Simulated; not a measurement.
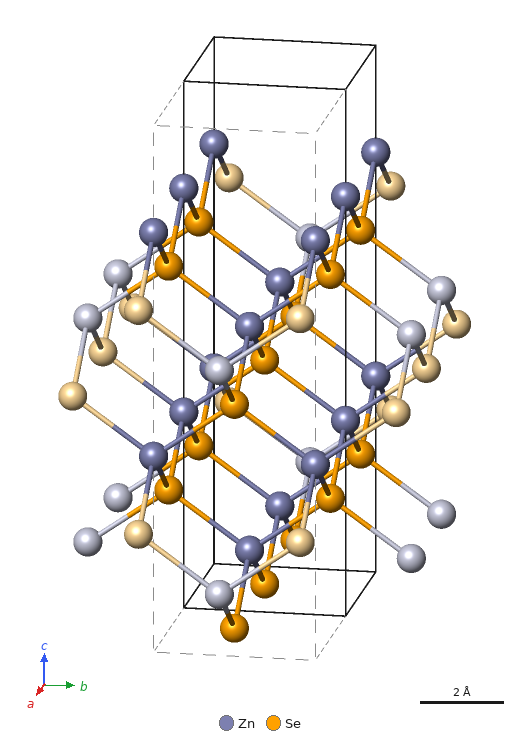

Shown here is a ball-and-stick view of the crystal, taken slightly off an axis. The structure is repeated 2×1×1 times; solid lines mark one conventional unit cell. Neighbours across the faces are drawn wherever a bond reaches them, in fainter colours.

Characterise what is shown.

- Chemical formula ZnSe.
- The lattice is primitive orthorhombic and the space group Pmm2 (No. 25).
- Cell content 4 Zn, 4 Se; Z = 4.
- With the bonds drawn, the coordination numbers are Zn 2 to 4 (mean 3.5) and Se 2 to 4 (mean 3.5).
- The contacts within bonding distance build ZnSe layers parallel to (001).

The starting point was a structure as deposited in the Crystallography Open Database. The crystal was then opened or pressed together across a cut. It was run through an electronic-structure code as a DFT input.

At this level of theory the run's own cell isn't at rest (forces up to 0.7 eV/Å), so its distances can differ from those at equilibrium, the more so the softer the solid.

The r2SCAN single point behind this (8 atoms in its input) took 74 s (wall time) on 2 threads of Arm Neoverse V2, with a peak memory of 1.1 GiB. The host was shared, and the program was a development build.
